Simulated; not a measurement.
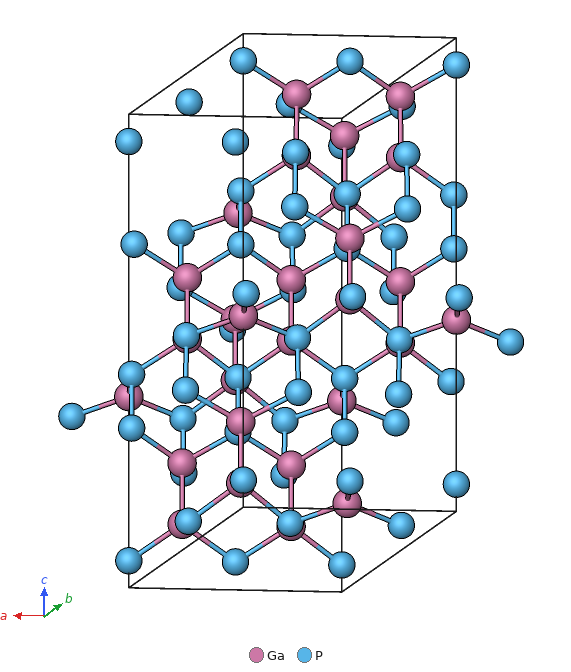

Crystal structure, ball-and-stick style, seen from a general direction. Thin lines show the conventional unit cell, with boundary atoms drawn in all their periodic places. A few atoms beyond the faces are included. Cell: a = 7.769 Å, b = 7.769 Å, c = 19.305 Å, α = 90.00°, β = 90.00°, γ = 120.00°.

- The material is Ga7P8.
- The atoms follow space group R3m (No. 160); the Bravais lattice is rhombohedral (trigonal R).
- In the cell are 21 Ga, 24 P, which makes 3 formula units.
- Ga takes three kinds of site: 9b with three P and one Ga in a tetrahedral arrangement (about 2.4 Å to P, 2.5 Å to Ga); 3a with three P in a trigonal planar arrangement at about 2.4 Å; 9b with three P and one Ga in a distorted tetrahedral arrangement (about 2.4 Å to P, 2.5 Å to Ga).
- By contacts within bonding range, the coordination numbers are P 3 to 4 (mean 3.6).
- The bonds build a three-dimensional framework.

The cell started as a structure listed in the Materials Project. Later steps of the study changed the cell or its atoms. A calculation with the program used it as input.

The PBE path search behind this (15 atoms in its input) took 19 min of wall time on 4 threads of Arm Neoverse V1, with a peak memory of 5.2 GiB. Launch command: `dft run input.yaml --threads 4 --pin off --max-ram 9216MiB --backend cpu --events-out ev --progress --plain --runs-dir out`. The host was shared with other jobs. The program was a development build.
